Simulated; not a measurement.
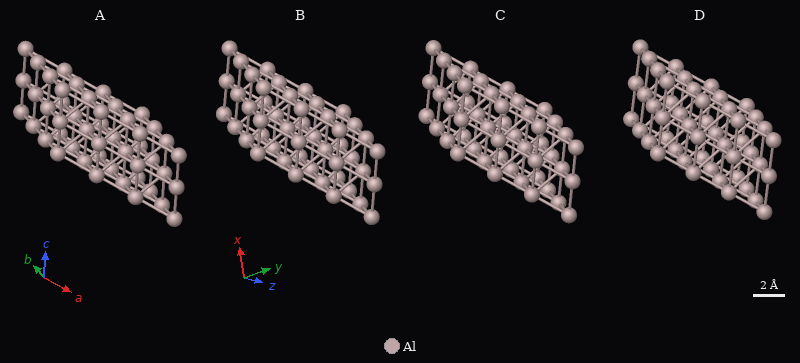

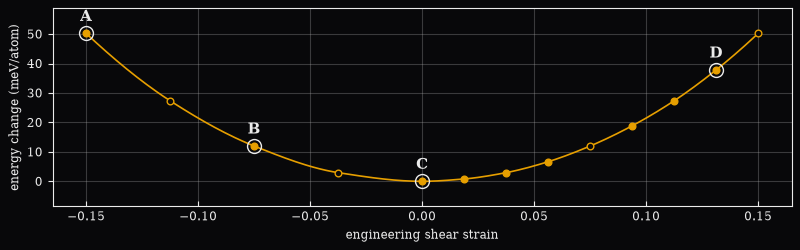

Energy scan for a crystal of Al (Im-3m), in which the cell is strained in shear in the xy plane, with the atoms kept at their fractional coordinates. x, y and z are the Cartesian axes of the input. The lettered frames are marked on the plot. Hollow markers are points alike by symmetry, not computed again. A ball-and-stick model of the cell of the calculation, repeated 3 × 3 × 2 with one cell outlined, seen slightly off an axis.

Level of theory: DFT PBE, scalar-relativistic, plane waves, PAW. Set-up: plane-wave cutoff 420 eV; k-point mesh 26 × 26 × 26; occupations gaussian; smearing width 0.15 eV; no spin polarisation. Energies (free energies at the smearing named) are counted from the relaxed crystal.

### Describe the profile.

The lowest computed point lies at the strain 0.00 (0.0 meV/atom). The end points stand at 50.2 meV/atom (−0.15) and 50.2 meV/atom (0.15). The distortion takes the space group from Im-3m to Fmmm. At the strain −0.15 the cell of the drawing goes a 2.802 → 2.943 Å, b 2.802 → 2.943 Å, c 2.802 → 2.663 Å, γ 109.5° → 113.3°.

Run times: 9 of the runs behind this (PBE single point) took 3.4 to 21 s of wall time each (median 17 s), on one thread of Intel Xeon Platinum 8259CL (Skylake/Cascade Lake). Launch command: `dft run input.yaml --threads 1 --pin off --max-ram 2560MiB --backend cpu --events-out ev --progress --plain --runs-dir out`. The hosts were shared, so the times are rough. The program was a development build.
